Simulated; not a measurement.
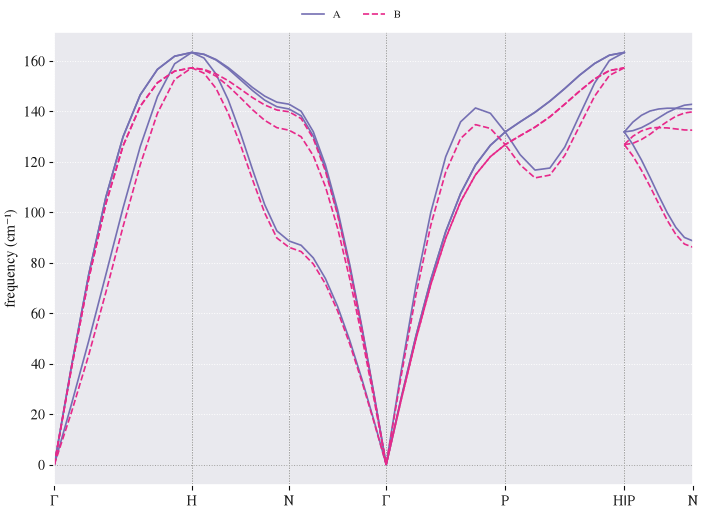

The figure compares two calculations of the phonon dispersion along Γ–H–N–Γ–P–H|P–N. The first is for Ta, space group Im-3m (No. 229).

Cell as given: a = 2.896 Å, b = 2.896 Å, c = 2.896 Å, α = 109.47°, β = 109.47°, γ = 109.47°; 1 atom.

Calculation: harmonic phonon frequencies at points of high symmetry, interpolated from the force constants of a q mesh with the long-range term in polar insulators, imaginary frequencies are negative; plane waves with PAW datasets, Γ-centred k mesh. Level: PBE, no spin polarisation.

wave cutoff 420 eV; k mesh 20×20×20; occupations Fermi–Dirac; smearing width 0.15 eV; volume relative to the relaxed cell 1.02; phonon method linear response; q mesh 2×2×2.

In the second, the cell is compressed by 2.0 % in volume, to 18.33 Å³/atom.

Which of A and B is the second calculation, and what did the change do?

A. The highest frequency on the path rises from 157.2 to 163.3 cm⁻¹ (+3.9 %) and the lowest frequency at P rises from 126.8 to 131.8 cm⁻¹ (+3.9 %). The shift of the highest frequency on the path amounts to a Grüneisen parameter of 1.92.

For both, limits of the calculation: levels loosely converged; metal sensitive to the k mesh.

Run times: of two timed runs behind this (PBE phonon), the shorter took 59 s of wall time and the longer 61 s, on one thread of AMD EPYC 7R43 (Zen 3). Launch command: `dft run input.yaml --threads 1 --pin off --max-ram 3072MiB --backend cpu --events-out ev --progress --plain --runs-dir out`. The hosts were shared, so the times are rough. The program was a development build.
